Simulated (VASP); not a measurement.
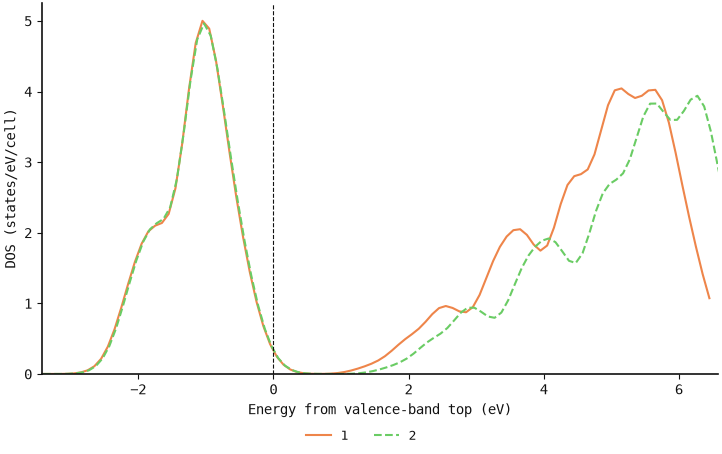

Total densities of states of rocksalt BaTe, space group Fm-3m, 2 atoms in the primitive cell (cubic a = 6.820 Å), by two methods on the same cell. The DOS curves are built from the levels of the k mesh with Gaussians 0.55 eV wide, which also blur the band edges; ripples of that width can come from the mesh. Each is counted from its own valence-band top.

Which curve is which? The methods: PBE, r2SCAN.

Answer. 1 is PBE; 2 is r2SCAN. PBE gives a gap of 1.33 eV and r2SCAN gives a gap of 1.68 eV.

Settings. PBE: VASP PAW PBE potentials, release 64 (Ba_sv, Te), no spin polarisation, no spin-orbit coupling, 6×6×6 k mesh, 520 eV cutoff, Gaussian smearing of 0.02 eV (VASP 6.6.1). r2SCAN: VASP PAW PBE potentials, release 64 (Ba_sv, Te), no spin polarisation, no spin-orbit coupling, 6×6×6 k mesh, 520 eV cutoff, Gaussian smearing of 0.02 eV (VASP).

Gaps are the smallest over all k points computed. The cell is at 5 GPa in r2SCAN and 4 GPa in PBE. Spin-orbit coupling is left out, which matters for Ba and Te. LDA, GGA and most meta-GGA functionals understate gaps. The cell was derived from a database entry in an earlier step, so it needn't be the measured one. r2SCAN: the PAW data sets were made with another functional.

Wall-clock times with 2 atoms in the input: PBE band structure, 27 s; r2SCAN band structure, 1.8 min. They ran on one MPI rank of Intel Xeon 6975P-C (Granite Rapids). Launch command: `mpirun -np 1 vasp_std > vasp.out`. The times give a sense of scale, and aren't a controlled comparison. The hosts were shared with other jobs.
